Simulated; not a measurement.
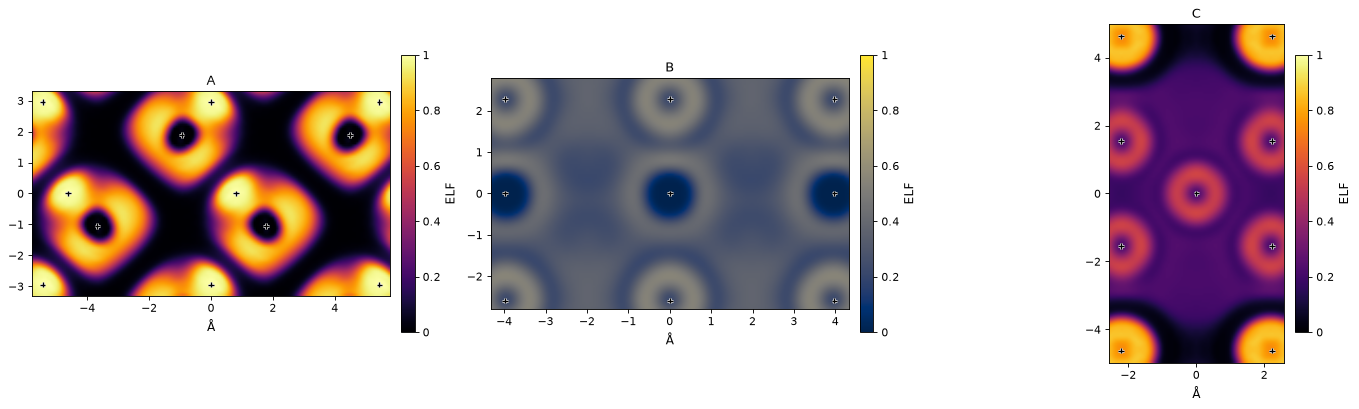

The electron localisation function of 3 systems, each on a plane through atoms (crosses mark nuclei in the plane).

Theory: DFT PBEsol, scalar-relativistic, plane waves, PAW.

System 1: CaPd5, the (110) plane of the conventional cell. Space group P6/mmm; changed on purpose from its base cell (equal strain along all axes, cell held, atoms relaxed: +1.5 %); computed pressure about −5 GPa in this cell.

System 2: HBr, the (100) plane of the conventional cell. Space group Cmc2₁; changed on purpose from its base cell (strain +0.000 along x and y, +0.050 along z, atoms carried along); not relaxed (largest force 0.8 eV/Å).

```xyz
8
Lattice="6.1200 0.0000 0.0000 0.0000 -5.4400 0.0000 0.0000 0.0000 -5.8947" Properties=species:S:1:pos:R:3 pbc="T T T"
H     0.0000   -5.0320   -1.0552
H     3.0600   -2.3120   -1.0552
H     0.0000   -0.4080   -4.0025
H     3.0600   -3.1280   -4.0025
Br    0.0000   -4.0800    0.0000
Br    3.0600   -1.3600    0.0000
Br    0.0000   -1.3600   -2.9474
Br    3.0600   -4.0800   -2.9474
```

System 3: BePd, the (100) plane of the conventional cell. Space group R3m; changed on purpose from its base cell (all Pd atoms moved +0.150 Å, as atom 2 towards its neighbour atom 1 (Be) at 2.436 A); not relaxed (largest force 0.7 eV/Å).

### Match each panel to its system.

Panel A is system 2, HBr: the plane holds H and Br. Br–H (1.42 Å): the ELF climbs to about 1 towards the hydrogen, as it does in any bond to H: an ordinary covalent bond to hydrogen. Panel B is system 3, BePd: the plane holds Be and Pd. Be–Pd (2.29 Å): the ELF is about 0.35 at the midpoint. Panel C is system 1, CaPd5: the plane holds Ca and Pd. Ca–Pd (3.08 Å): the ELF is about 0.15 at the midpoint; no localised pair shows between them.

Timing: 3 timed runs behind this (PBEsol single point; inputs of 2 to 6 atoms) needed 6.8 to 43 s of wall time each, on one thread of Arm Neoverse V1 or Arm Neoverse V2. Launch command: `dft run input.yaml --threads 1 --pin off --max-ram 2560MiB --backend cpu --events-out ev --progress --plain --runs-dir out`. The hosts were shared, so the times are rough. The program was a development build.
